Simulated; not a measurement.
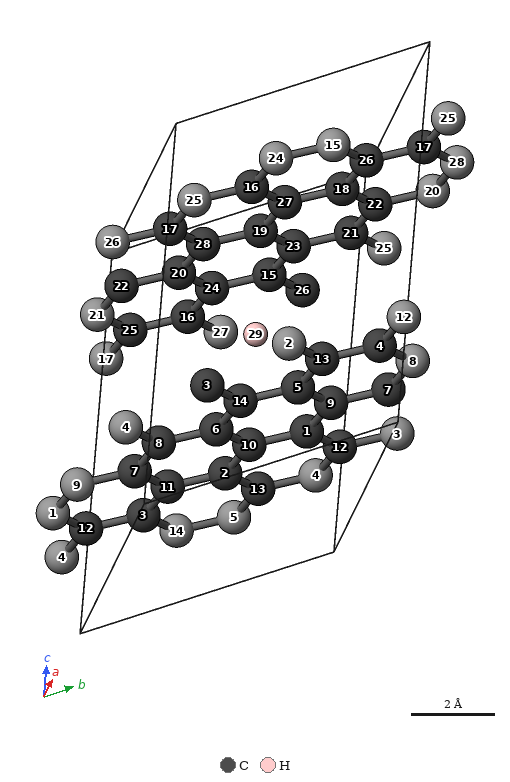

Figure 1. The input geometry (ball-and-stick view of the cell of the calculation, seen at an oblique angle; neighbours outside the cell are drawn fainter; atoms are numbered from 1 in the order of the input). An atom can appear more than once, as a periodic image.

Geometry relaxation of C28H (part 1 of 2)

- system: C28H (defect cell, 29 atoms in the cell)
- method: DFT PBE, scalar-relativistic, plane waves, PAW, no spin polarisation

The structure derives from a Materials Project entry. It belongs to a series of runs on one base structure; here: H interstitial, charge +0, atoms relaxed. Figures and captions count atoms from 1; the log counts them from 0 in places.

Log
```
Engine: dft, aarch64-unknown-linux-gnu
Pseudopotentials: kind: paw
Pseudopotential: C, paw, valence charge 4, recommended cutoff 420 eV (normal), C.paw
Pseudopotential: H, paw, valence charge 1, recommended cutoff 420 eV (normal), H.paw
Functional definition: PBE
  parameter kappa = 0.804
  parameter beta = 0.06672455060314922
  exchange = pbe_x(kappa = kappa, mu = beta*pi^2/3)
  correlation = pbe_c(beta = beta)
Crystal: 29 atoms, lattice volume = 316.275 Å³
Basis set: ecut = 420 eV, 6125 PW (Γ), exchange–correlation on 90×90×128 points (8 copies of the dense FFT grid, shifted against one another)
Bands: 86, of which v1, the nominal top of the filled ones, is band 57 counted from 1 (56 counted from 0)
Symmetry: 1 space group operations
Space group: P1 (ITA 1), of the structure as read, at distance tolerance 6.8e-5 Å
k-points: 36 of 64 (time reversal used)
Non-local potential: C, projectors of the file, l = 0: 2, l = 1: 2, l = 2: 1
Non-local potential: H, projectors of the file, l = 0: 2, l = 1: 1
PAW form: soft (Blöchl's): semilocal exchange-correlation on the pseudo side does not see the compensation charge
PAW one-centre angular grid: C, 110 points (default); XC on 64 Gauss nodes
PAW one-centre angular grid: H, 110 points (default); XC on 64 Gauss nodes
Initial density: superposition of atomic densities (neutral atoms: chi_scale 0, normalization atom), corrected by the library's trained network
Initial wavefunctions: pseudopotential atomic-orbital guess
Functional: x = pbe(κ = 0.804, μ = 0.2195149727645171), c = pbe(β = 0.06672455060314922)
SCF iter   1: F=—  HF=-7039.260703 eV  |F-HF|=—  |Δ(HF+E_count)|=         —  Δρ=7.39e-3  dr2=5.11e-1  ethr=1.77e-3  ⟨swp⟩=12.5  Hψ=19883  notcnv=0  defer=239
preconditioner: auto → LDOS  [metal: Δε(μ)=0.045 eV  Ē_g=15.147 eV  σ=0.100 eV  W_gap=0.25  n_scr=72 (ndim 8)  ℏωp=22.2 eV  f_vac=0.211  D(μ)=7.82/eV (n_scr^D=52)  β→1.0]
SCF iter   2: F=—  HF=-7039.195060 eV  |F-HF|=—  |Δ(HF+E_count)|=   6.56e-2  Δρ=6.43e-3  dr2=2.36e-1  ethr=4.52e-4  ⟨swp⟩=2.1  Hψ=4990  notcnv=0  defer=786
SCF iter   3: F=—  HF=-7039.185617 eV  |F-HF|=—  |Δ(HF+E_count)|=   9.44e-3  Δρ=5.15e-3  dr2=1.84e-1  ethr=2.09e-4  ⟨swp⟩=2.0  Hψ=3865  notcnv=0  defer=786
SCF iter   4: F=—  HF=-7039.168190 eV  |F-HF|=—  |Δ(HF+E_count)|=   1.74e-2  Δρ=4.56e-3  dr2=1.28e-1  ethr=1.63e-4  ⟨swp⟩=1.6  Hψ=2332  notcnv=0  defer=786
SCF iter   5: F=—  HF=-7039.147930 eV  |F-HF|=—  |Δ(HF+E_count)|=   2.03e-2  Δρ=3.40e-3  dr2=5.23e-2  ethr=1.14e-4  ⟨swp⟩=2.4  Hψ=3763  notcnv=0  defer=786
SCF iter   6: F=—  HF=-7039.135894 eV  |F-HF|=—  |Δ(HF+E_count)|=   1.20e-2  Δρ=1.76e-3  dr2=1.21e-2  ethr=4.62e-5  ⟨swp⟩=2.7  Hψ=4371  notcnv=0  defer=786
SCF iter   7: F=—  HF=-7039.136737 eV  |F-HF|=—  |Δ(HF+E_count)|=   8.43e-4  Δρ=4.16e-4  dr2=4.74e-4  ethr=1.07e-5  ⟨swp⟩=2.0  Hψ=3400  notcnv=0  defer=786
SCF iter   8: F=—  HF=-7039.136905 eV  |F-HF|=—  |Δ(HF+E_count)|=   1.67e-4  Δρ=1.57e-4  dr2=8.06e-5  ethr=4.20e-7  ⟨swp⟩=2.0  Hψ=4472  notcnv=0  defer=773
SCF iter   9: F=-7039.136945 eV  HF=-7039.136945 eV  |F-HF|=4.59e-8  |Δ(HF+E_count)|=   4.00e-5  Δρ=5.17e-5  dr2=8.75e-6  ethr=8.85e-9  ⟨swp⟩=22.2  Hψ=33263  notcnv=0
SCF 1 converged in 9 iterations: F = -7039.136945 eV  dr2 = 8.75e-6
  greatest PAW one-centre occupation: 0.673 electrons in one spin orbital (limit 2), on the C atom at site 18 (counted from 0), in its partial waves of l = 0
relax step   1: F+E_penalty+E_count = -7039.13694463 eV  Δ(F+E_penalty+E_count) = +0.000e0 eV  max|allowed force component| = 1.434e-1 eV/Å  Δτ_max = 0.0000 Å  (9 SCF iters, dr2 threshold 1.00e-5 eV, accepted)
Initial density: handed on by an earlier stage of this run
Initial wavefunctions: those handed on with the density
iter 1 solved again at ethr=8.56e-4 eV; its pass at ethr=3.10e-3 eV (dr2=9.68e-1 eV) is discarded
SCF iter   1: F=—  HF=-7039.431814 eV  |F-HF|=—  |Δ(HF+E_count)|=         —  Δρ=1.93e-2  dr2=9.61e-1  ethr=8.56e-4  ⟨swp⟩=1.0  Hψ=11273  notcnv=0  defer=786
preconditioner: auto → LDOS  [metal: Δε(μ)=0.021 eV  Ē_g=15.098 eV  σ=0.100 eV  W_gap=0.12  n_scr=72 (ndim 8)  ℏωp=22.2 eV  f_vac=0.214  D(μ)=9.05/eV (n_scr^D=66)  β→1.0]
SCF iter   2: F=—  HF=-7039.409397 eV  |F-HF|=—  |Δ(HF+E_count)|=   2.24e-2  Δρ=1.04e-2  dr2=9.43e-1  ethr=8.51e-4  ⟨swp⟩=4.0  Hψ=6323  notcnv=0  defer=786
SCF iter   3: F=—  HF=-7039.154085 eV  |F-HF|=—  |Δ(HF+E_count)|=   2.55e-1  Δρ=1.33e-3  dr2=3.53e-3  ethr=8.35e-4  ⟨swp⟩=2.0  Hψ=3911  notcnv=0  defer=786
SCF iter   4: F=—  HF=-7039.153568 eV  |F-HF|=—  |Δ(HF+E_count)|=   5.17e-4  Δρ=3.74e-4  dr2=9.03e-4  ethr=3.13e-6  ⟨swp⟩=2.0  Hψ=4898  notcnv=0  defer=786
SCF iter   5: F=—  HF=-7039.153325 eV  |F-HF|=—  |Δ(HF+E_count)|=   2.43e-4  Δρ=2.86e-4  dr2=5.22e-4  ethr=7.99e-7  ⟨swp⟩=2.3  Hψ=4363  notcnv=0  defer=786
SCF iter   6: F=—  HF=-7039.153314 eV  |F-HF|=—  |Δ(HF+E_count)|=   1.14e-5  Δρ=2.32e-4  dr2=3.09e-4  ethr=4.62e-7  ⟨swp⟩=1.7  Hψ=2336  notcnv=0  defer=786
SCF iter   7: F=—  HF=-7039.153285 eV  |F-HF|=—  |Δ(HF+E_count)|=   2.91e-5  Δρ=1.63e-4  dr2=1.33e-4  ethr=2.73e-7  ⟨swp⟩=2.3  Hψ=3157  notcnv=0  defer=786
SCF iter   8: F=—  HF=-7039.153268 eV  |F-HF|=—  |Δ(HF+E_count)|=   1.70e-5  Δρ=7.07e-5  dr2=2.20e-5  ethr=1.17e-7  ⟨swp⟩=2.4  Hψ=3686  notcnv=0  defer=786
SCF iter   9: F=—  HF=-7039.153269 eV  |F-HF|=—  |Δ(HF+E_count)|=   1.46e-6  Δρ=3.08e-5  dr2=3.45e-6  ethr=1.94e-8  ⟨swp⟩=2.0  Hψ=3648  notcnv=0  defer=786
SCF iter  10: F=-7039.153269 eV  HF=-7039.153269 eV  |F-HF|=5.22e-8  |Δ(HF+E_count)|=   9.42e-8  Δρ=9.02e-6  dr2=2.88e-7  ethr=1.14e-9  ⟨swp⟩=18.6  Hψ=26902  notcnv=0
SCF 2 converged in 10 iterations: F = -7039.153269 eV  dr2 = 2.88e-7
relax step   2: F+E_penalty+E_count = -7039.15326921 eV  Δ(F+E_penalty+E_count) = -1.632e-2 eV  max|allowed force component| = 5.378e-2 eV/Å  Δτ_max = 0.0604 Å  (10 SCF iters, dr2 threshold 1.29e-6 eV, accepted)
[... from here on the SCF iterations and repeated set-up lines of each step are left out, up to the last step ...]
SCF 3 converged in 12 iterations: F = -7039.178641 eV  dr2 = 4.74e-8
relax step   3: F+E_penalty+E_count = -7039.17864060 eV  Δ(F+E_penalty+E_count) = -2.537e-2 eV  max|allowed force component| = 1.169e-1 eV/Å  Δτ_max = 0.1933 Å  (12 SCF iters, accepted)
SCF 4 converged in 10 iterations: F = -7039.210545 eV  dr2 = 1.04e-6
relax step   4: F+E_penalty+E_count = -7039.21054486 eV  Δ(F+E_penalty+E_count) = -3.190e-2 eV  max|allowed force component| = 1.469e-1 eV/Å  Δτ_max = 0.1933 Å  (10 SCF iters, dr2 threshold 1.92e-6 eV, accepted)
SCF 5 converged in 9 iterations: F = -7039.245373 eV  dr2 = 3.88e-6
relax step   5: F+E_penalty+E_count = -7039.24537299 eV  Δ(F+E_penalty+E_count) = -3.483e-2 eV  max|allowed force component| = 1.425e-1 eV/Å  Δτ_max = 0.1949 Å  (9 SCF iters, dr2 threshold 2.16e-5 eV, accepted)
SCF 6 converged in 9 iterations: F = -7039.278321 eV  dr2 = 5.94e-6
relax step   6: F+E_penalty+E_count = -7039.27832134 eV  Δ(F+E_penalty+E_count) = -3.295e-2 eV  max|allowed force component| = 1.167e-1 eV/Å  Δτ_max = 0.1930 Å  (9 SCF iters, dr2 threshold 1.91e-5 eV, accepted)
SCF 7 converged in 10 iterations: F = -7039.305901 eV  dr2 = 1.08e-6
relax step   7: F+E_penalty+E_count = -7039.30590128 eV  Δ(F+E_penalty+E_count) = -2.758e-2 eV  max|allowed force component| = 7.889e-2 eV/Å  Δτ_max = 0.1950 Å  (10 SCF iters, dr2 threshold 9.13e-6 eV, accepted)
SCF 8 converged in 10 iterations: F = -7039.331534 eV  dr2 = 1.68e-6
relax step   8: F+E_penalty+E_count = -7039.33153405 eV  Δ(F+E_penalty+E_count) = -2.563e-2 eV  max|allowed force component| = 1.858e-1 eV/Å  Δτ_max = 0.1907 Å  (10 SCF iters, dr2 threshold 2.84e-6 eV, accepted)
SCF 9 converged in 11 iterations: F = -7039.409163 eV  dr2 = 1.02e-5
relax step   9: F+E_penalty+E_count = -7039.40916274 eV  Δ(F+E_penalty+E_count) = -7.763e-2 eV  max|allowed force component| = 8.797e-1 eV/Å  Δτ_max = 0.1962 Å  (11 SCF iters, dr2 threshold 1.58e-5 eV, accepted)
SCF 10 converged in 11 iterations: F = -7039.720462 eV  dr2 = 2.00e-5
relax step  10: F+E_penalty+E_count = -7039.72046174 eV  Δ(F+E_penalty+E_count) = -3.113e-1 eV  max|allowed force component| = 2.244e0 eV/Å  Δτ_max = 0.1948 Å  (11 SCF iters, dr2 threshold 1.00e-4 eV, accepted)
SCF 11 converged in 10 iterations: F = -7040.507285 eV  dr2 = 2.97e-5
relax step  11: F+E_penalty+E_count = -7040.50728537 eV  Δ(F+E_penalty+E_count) = -7.868e-1 eV  max|allowed force component| = 2.409e0 eV/Å  Δτ_max = 0.1981 Å  (10 SCF iters, dr2 threshold 1.00e-4 eV, accepted)
SCF 12 converged in 13 iterations: F = -7039.863623 eV  dr2 = 1.62e-5
relax step  12: F+E_penalty+E_count = -7039.86362271 eV  Δ(F+E_penalty+E_count) = +6.437e-1 eV  max|allowed force component| = 1.113e1 eV/Å  Δτ_max = 0.1964 Å  (13 SCF iters, dr2 threshold 1.00e-4 eV, rejected (line search))
SCF 13 converged in 17 iterations: F = -7040.726318 eV  dr2 = 8.81e-8
relax step  13: F+E_penalty+E_count = -7040.72631771 eV  Δ(F+E_penalty+E_count) = -2.190e-1 eV  max|allowed force component| = 1.221e0 eV/Å  Δτ_max = 0.0935 Å  (17 SCF iters, accepted)
SCF 14 converged in 9 iterations: F = -7040.752429 eV  dr2 = 1.50e-5
relax step  14: F+E_penalty+E_count = -7040.75242858 eV  Δ(F+E_penalty+E_count) = -2.611e-2 eV  max|allowed force component| = 9.620e-1 eV/Å  Δτ_max = 0.0829 Å  (9 SCF iters, dr2 threshold 1.00e-4 eV, accepted)
SCF 15 converged in 8 iterations: F = -7040.768538 eV  dr2 = 2.56e-5
relax step  15: F+E_penalty+E_count = -7040.76853788 eV  Δ(F+E_penalty+E_count) = -1.611e-2 eV  max|allowed force component| = 6.614e-2 eV/Å  Δτ_max = 0.0246 Å  (8 SCF iters, dr2 threshold 1.00e-4 eV, accepted)
SCF 16 converged in 12 iterations: F = -7040.768934 eV  dr2 = 5.92e-8
relax step  16: F+E_penalty+E_count = -7040.76893371 eV  Δ(F+E_penalty+E_count) = -3.958e-4 eV  max|allowed force component| = 2.977e-2 eV/Å  Δτ_max = 0.0113 Å  (12 SCF iters, accepted)
SCF iter   1: F=—  HF=-7040.770312 eV  |F-HF|=—  |Δ(HF+E_count)|=         —  Δρ=1.18e-3  dr2=3.71e-3  ethr=3.39e-5  ⟨swp⟩=2.0  Hψ=5606  notcnv=0  defer=696
preconditioner: auto → LDOS  [insulator: Δε(μ)=0.116 eV  Ē_g=15.181 eV  σ=0.100 eV  W_gap=0.58  n_scr=72 (ndim 8)  ℏωp=22.2 eV  f_vac=0.230  D(μ)=7.17/eV (n_scr^D=34)  ε∞_Penn≈3.1  β→1.0]
SCF iter   2: F=—  HF=-7040.770369 eV  |F-HF|=—  |Δ(HF+E_count)|=   5.65e-5  Δρ=6.71e-4  dr2=3.79e-3  ethr=3.29e-6  ⟨swp⟩=2.0  Hψ=5141  notcnv=0  defer=723
SCF iter   3: F=—  HF=-7040.769320 eV  |F-HF|=—  |Δ(HF+E_count)|=   1.05e-3  Δρ=1.45e-4  dr2=1.59e-4  ethr=3.29e-6  ⟨swp⟩=2.0  Hψ=3566  notcnv=0  defer=723
SCF iter   4: F=—  HF=-7040.769275 eV  |F-HF|=—  |Δ(HF+E_count)|=   4.49e-5  Δρ=8.69e-5  dr2=3.27e-5  ethr=1.41e-7  ⟨swp⟩=2.0  Hψ=4130  notcnv=0  defer=723
SCF iter   5: F=—  HF=-7040.769069 eV  |F-HF|=—  |Δ(HF+E_count)|=   2.06e-4  Δρ=7.00e-5  dr2=1.99e-5  ethr=2.89e-8  ⟨swp⟩=2.0  Hψ=3934  notcnv=0  defer=723
SCF iter   6: F=—  HF=-7040.769067 eV  |F-HF|=—  |Δ(HF+E_count)|=   2.26e-6  Δρ=5.24e-5  dr2=1.07e-5  ethr=1.76e-8  ⟨swp⟩=2.0  Hψ=3504  notcnv=0  defer=723
SCF iter   7: F=—  HF=-7040.769065 eV  |F-HF|=—  |Δ(HF+E_count)|=   2.03e-6  Δρ=2.80e-5  dr2=3.55e-6  ethr=9.43e-9  ⟨swp⟩=2.0  Hψ=3267  notcnv=0  defer=723
SCF iter   8: F=—  HF=-7040.769064 eV  |F-HF|=—  |Δ(HF+E_count)|=   8.03e-7  Δρ=1.50e-5  dr2=1.22e-6  ethr=3.14e-9  ⟨swp⟩=2.0  Hψ=3822  notcnv=0  defer=723
SCF iter   9: F=—  HF=-7040.769064 eV  |F-HF|=—  |Δ(HF+E_count)|=   3.16e-7  Δρ=6.49e-6  dr2=1.46e-7  ethr=1.08e-9  ⟨swp⟩=2.0  Hψ=3939  notcnv=0  defer=723
SCF iter  10: F=-7040.769064 eV  HF=-7040.769064 eV  |F-HF|=3.58e-8  |Δ(HF+E_count)|=   5.15e-9  Δρ=3.69e-6  dr2=5.36e-8  ethr=8.85e-11  ⟨swp⟩=14.2  Hψ=22665  notcnv=0
SCF 17 converged in 10 iterations: F = -7040.769064 eV  dr2 = 5.36e-8
relax step  17: F+E_penalty+E_count = -7040.76906353 eV  Δ(F+E_penalty+E_count) = -1.298e-4 eV  max|allowed force component| = 1.929e-3 eV/Å  Δτ_max = 0.0064 Å  (10 SCF iters, accepted)
```

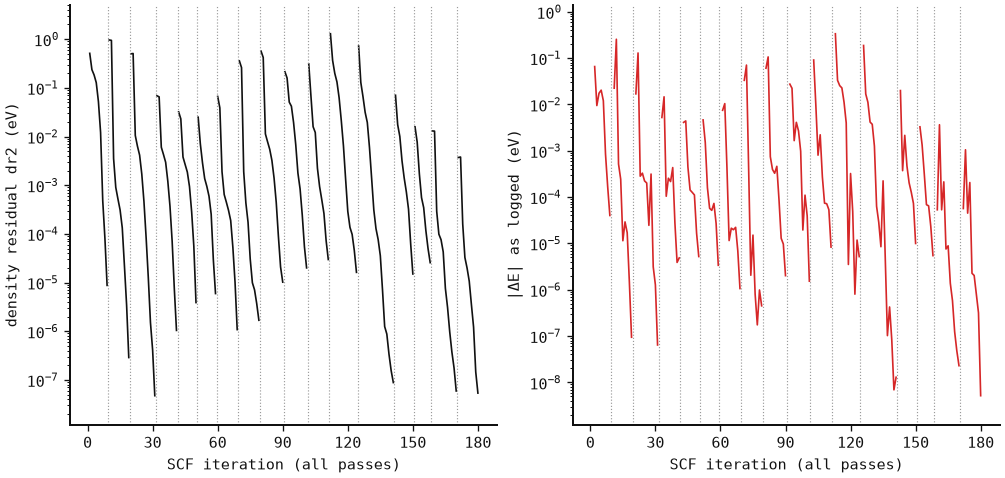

Figure 2. Convergence of the self-consistent field: density residual dr2 and size of the energy change against the SCF iteration. The dotted lines part the SCF passes of the relaxation: geometry steps, rejected trials and re-solves on a re-selected basis. The 17 passes take 8 to 17 iterations each, 180 in all.

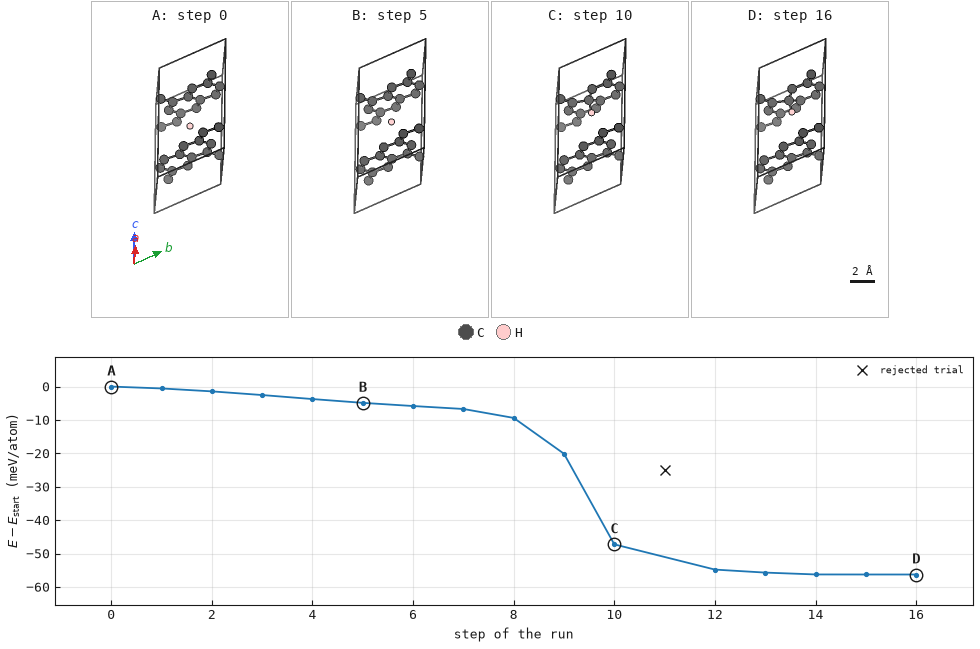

Figure 3. Frames of the relaxation (ball-and-stick view of the cell of the calculation (origin shifted), seen at an oblique angle) above the curves, on which the letters mark them (the first geometry is step 0 here and step 1 in the log).

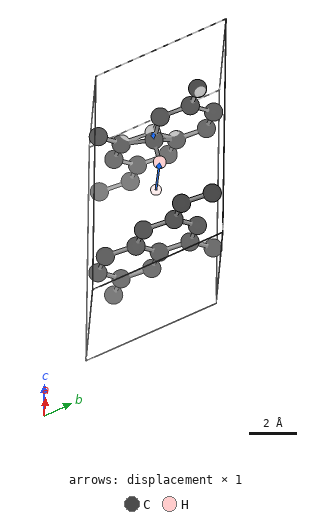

Figure 4. Start (faint) and end (solid) with the displacements as blue arrows, at true length (ball-and-stick view of the cell of the calculation (origin shifted), seen at an oblique angle). After 16 geometry steps the energy has fallen by 56.3 meV per atom. The largest force component goes from 0.14 to 0.0019 eV/Å. The line search rejected the trial step at point 11 (counted from 0) and went back. H29 moves most: 1.45 Å. Largest moves by element: H 1.45 Å, C 0.35 Å. The cell stays as it was. Distances before and after: C19–H29 2.510 → 1.130 Å, C19–C23 1.424 → 1.491 Å, C15–C23 1.424 → 1.406 Å, C16–C25 1.424 → 1.435 Å. New near contacts form: C19–H29 (2.51 → 1.13 Å). Among the angles that change: C23–C19–C27 120.0° → 115.8°. (Atoms are counted from 1 in the order of the input.)

```
SCF converged after 10 iterations
Free energy (F): -7040.769064 eV
Harris-Foulkes:  -7040.769064 eV  (|F-HF|=3.58e-8)
Internal energy: -7040.733077 eV  (E = F + TS)
E sigma→0 (E₀):  -7040.751070 eV
Entropy (-TS):   -0.035987 eV (-1.241 meV/atom)
Fermi energy:    4.859029 eV
--- Per-component energies (eV) ---
  E_band       = -505.566354
  E_kinetic    = 2560.598426
  E_local      = -6361.586698  (includes V_loc(G=0)·N_el)
  E_nonlocal   = 765.675657
  E_hartree    = 2198.155381
  E_xc         = -1352.877890
  E_vxc        = -1675.339866  (∫ρ·V_xc dr)
  E_paw        = -2782.209333  (= ΣΔE_a)
  E_vpaw       = -191.221196  (= ΣTr[D̂ρ^β])
  E_aug_tail   = -0.001079  (compensation charges beyond the density's cutoff)
  E_ewald      = -2068.487541
  E_smearing   = -0.035987  (= −TS)
  E_closure    = -0.000000  (closes the sum)
  Σ components = -7040.769064   (vs F -7040.769064, Δ=0.00e0)
--- Forces (eV/Å), atoms counted from 1 ---
  atom   1  C     -0.00031166     0.00037112     0.00018994
  atom   2  C     -0.00037612     0.00063631     0.00048181
  atom   3  C      0.00016286     0.00010505     0.00014548
  atom   4  C     -0.00018898    -0.00025803     0.00031550
  atom   5  C      0.00045406     0.00028833    -0.00100515
  atom   6  C     -0.00007328    -0.00085837     0.00003463
  atom   7  C      0.00042843    -0.00025123     0.00014518
  atom   8  C     -0.00013365     0.00073202     0.00031218
  atom   9  C      0.00104600     0.00036791     0.00073406
  atom  10  C      0.00019101     0.00060092     0.00013645
  atom  11  C     -0.00006133    -0.00111874     0.00017043
  atom  12  C     -0.00027070     0.00006476     0.00007600
  atom  13  C     -0.00058015     0.00065202     0.00030697
  atom  14  C     -0.00025769    -0.00126875     0.00072720
  atom  15  C     -0.00019218     0.00165894    -0.00041453
  atom  16  C      0.00045209    -0.00053521    -0.00074736
  atom  17  C      0.00099921    -0.00055644    -0.00102096
  atom  18  C     -0.00041119    -0.00060154    -0.00024767
  atom  19  C     -0.00175931    -0.00146528     0.00142737
  atom  20  C      0.00048801    -0.00008264    -0.00011332
  atom  21  C     -0.00116677     0.00028847    -0.00079242
  atom  22  C      0.00077403     0.00108929    -0.00029259
  atom  23  C     -0.00042497    -0.00028960    -0.00086937
  atom  24  C      0.00032236    -0.00192923    -0.00001525
  atom  25  C     -0.00019189     0.00011642     0.00092800
  atom  26  C      0.00051648     0.00066632     0.00118930
  atom  27  C      0.00120444    -0.00032914     0.00028127
  atom  28  C     -0.00191633     0.00119007    -0.00022229
  atom  29  H      0.00124308     0.00071811    -0.00182355
  max |Σ_I F_I| component: 3.73e-5 eV/Å
--- Band table (eV; the first three rows and the last of 36) ---
  k-point 0: bands = ["-14.9612", "-14.7893", "-11.6736", "-11.6656", "-11.6656", "-11.6597", "-11.6597", "-11.6585", "-11.6049", "-11.5679", "-11.5679", "-11.4573", "-11.3931", "-11.3928", "-5.8960", "-5.5299", "-5.5290", "-5.5290", "-5.5271", "-5.5271", "-5.5266", "-5.4052", "-5.4052", "-5.3664", "-5.1594", "-5.1593", "-3.5602", "-2.9830", "-2.7534", "-2.7534", "-2.7530", "-2.7494", "-2.7493", "-2.7490", "-2.6915", "-2.5809", "-2.5807", "-2.4322", "-2.3960", "-2.3960", "-1.3112", "0.6441", "0.6442", "0.6788", "0.7077", "0.7077", "0.7504", "0.8158", "0.8159", "0.9783", "1.0282", "1.0283", "1.5109", "1.5109", "1.8526", "1.8527", "5.0688", "7.7814", "8.4790", "8.4792", "8.5053", "8.5054", "8.5106", "8.5182", "8.7396", "8.7399", "8.7539", "8.7761", "8.7763", "10.6630", "11.8313", "12.2511", "12.2512", "12.5020", "12.5021", "12.6020", "12.8798", "12.8798", "12.9508", "12.9510", "13.3362", "13.4238", "13.6216", "13.6220", "13.7517", "13.7518"]
```

A run of the PBE relaxation behind this (29 atoms in its input) took 9 min (wall time) on 4 threads of AMD EPYC 7R13 (Zen 3), with a peak memory of 1.4 GiB. The command was `dft run input.yaml --threads 4 --pin off --max-ram 8192MiB --backend cpu --events-out ev --progress --plain --runs-dir out`. The host was shared with other jobs. The program was a development build.
